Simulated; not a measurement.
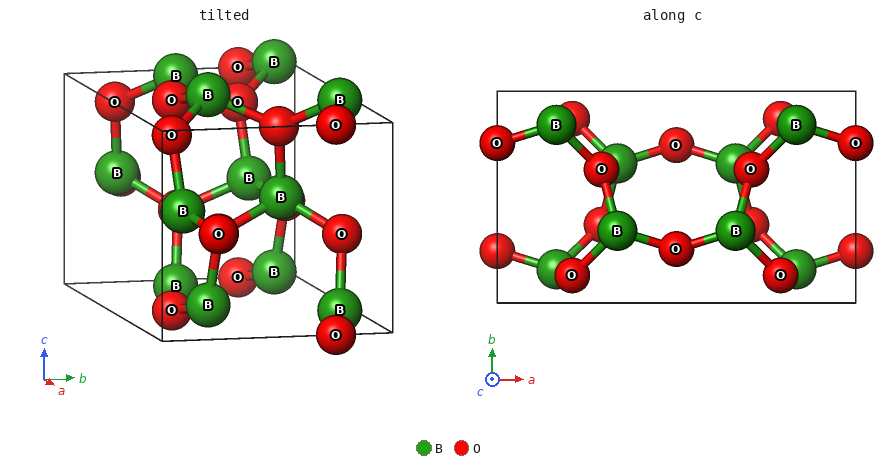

The crystal in a ball-and-stick representation, seen slightly off an axis and along the c axis. The edges of the conventional unit cell are marked.

B2O3, space group Cmc2_1 (No. 36), a = 7.808 Å, b = 4.617 Å, c = 4.132 Å, α = 90.00°, β = 90.00°, γ = 90.00°. It goes back to a structure listed in the Materials Project. Earlier steps of the study may have refined or changed the cell and positions. It was the input of a calculation with the program.

This one geometry was computed with an electronic-structure code (DFT, plane waves, PAW) at six levels of theory: HSE06, r2SCAN, PBE0, dielectric-dependent PBE0 (fraction 1/eps_inf of PBE), LC-wPBE and LDA. It was relaxed beforehand with r2SCAN.

Which level gives the highest pressure at this volume, and what does that say about its equilibrium volume?

Highest: r2SCAN (0.0 GPa), which points to the largest equilibrium volume. Lowest, with the smallest volume: LDA (-5.7 GPa). Levels within 0.5 GPa of each other can't be told apart.

How does the band gap change with the level of theory?

LDA: a gap of 8.37 eV, indirect; r2SCAN: a gap of 9.36 eV, indirect; HSE06: a gap of 10.63 eV, indirect; PBE0: a gap of 11.40 eV, indirect; dielectric-dependent PBE0 (fraction 1/eps_inf of PBE): a gap of 12.32 eV, indirect; LC-wPBE: a gap of 16.50 eV, indirect.

Collect the results in a table.

| level | cutoff (eV) | k-mesh of the run's cell | gap (eV) | pressure (GPa) |
| --- | --- | --- | --- | --- |
| HSE06 | 420 | 6×6×6 | 10.63 | -1.9 |
| r2SCAN | 500 | 6×6×6 | 9.36 | 0.0 |
| PBE0 | 420 | 6×6×6 | 11.40 | -1.9 |
| dielectric-dependent PBE0 (fraction 1/eps_inf of PBE) | 420 | 6×6×6 | 12.32 | -4.5 |
| LC-wPBE | 420 | 6×6×6 | 16.50 | -1.7 |
| LDA | 420 | 6×6×6 | 8.37 | -5.7 |

Gaps are taken on the k-mesh or band path of each run.

Time and hardware: 6 timed runs behind this (inputs of 10 atoms) took 4.1 s to 5.5 min of wall time each (median 3.1 min), on 4 threads of Intel Xeon at 2.7 GHz. Among them: LDA single point, 4.1 s; r2SCAN single point, 8.6 s; LC-wPBE single point, 1.9 min; HSE06 single point, 4.3 min; PBE0 single point, 4.6 min. Launch command: `dft run input.yaml --threads 4 --pin off --max-ram 7372MiB --backend cpu --events-out ev --progress --plain --runs-dir out`. The times give a sense of scale, and aren't a controlled comparison. The hosts were shared with other jobs. The program was a development build.
